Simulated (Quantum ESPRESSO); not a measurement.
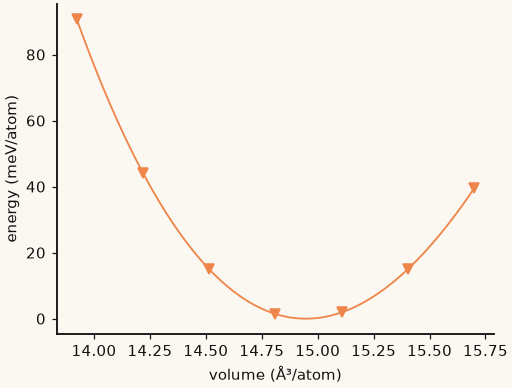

The plot gives the computed energy against volume.

Computed with Quantum ESPRESSO 7.5: plane-wave DFT, no spin polarisation; energies at scaled volumes of the given cell, shape and fractions fixed, counted from the fit's minimum, third-order Birch-Murnaghan fit. Level: PBE.

**For which of these solids was it computed?**
A. Re, P6_3/mmc (No. 194)
B. Cu₂O, Pn-3m (No. 224)
C. SnO, P4/nmm (No. 129)
D. Ge, P6_3/mmc (No. 194)

A, Re: energy from 1.43 meV/atom to 90.83 meV/atom, V0 14.95 Å³/atom, B0 365 GPa. The others give: Cu₂O, energy from 0.18 meV/atom to 45.59 meV/atom, V0 13.31 Å³/atom, B0 112 GPa; SnO, energy from 0.04 meV/atom to 57.11 meV/atom, V0 18.53 Å³/atom, B0 84.4 GPa; Ge, energy from 0.08 meV/atom to 53.86 meV/atom, V0 23.86 Å³/atom, B0 58.6 GPa.

For Ge, limits of the calculation: the atomic fractions, and in a volume scan the shape, are frozen while scaling, which makes layered, chain and framework solids too stiff.

For Re, limits of the calculation: the atomic fractions, and in a volume scan the shape, are frozen while scaling, which makes layered, chain and framework solids too stiff.

For SnO, limits of the calculation: the atomic fractions, and in a volume scan the shape, are frozen while scaling, which makes layered, chain and framework solids too stiff.

Cost: 4 timed runs behind this (PBE equation of state; inputs of 4 to 6 atoms) took 2.8 to 9 min of wall time each, on 1 to 2 threads or MPI ranks of various Arm Neoverse and Intel Xeon processors. Launch command of the longest: `OMP_NUM_THREADS=1 mpirun -n 2 pw.x -nk 2 -in pw.in > pw.out`. The hosts were shared with other jobs, which can slow a run.
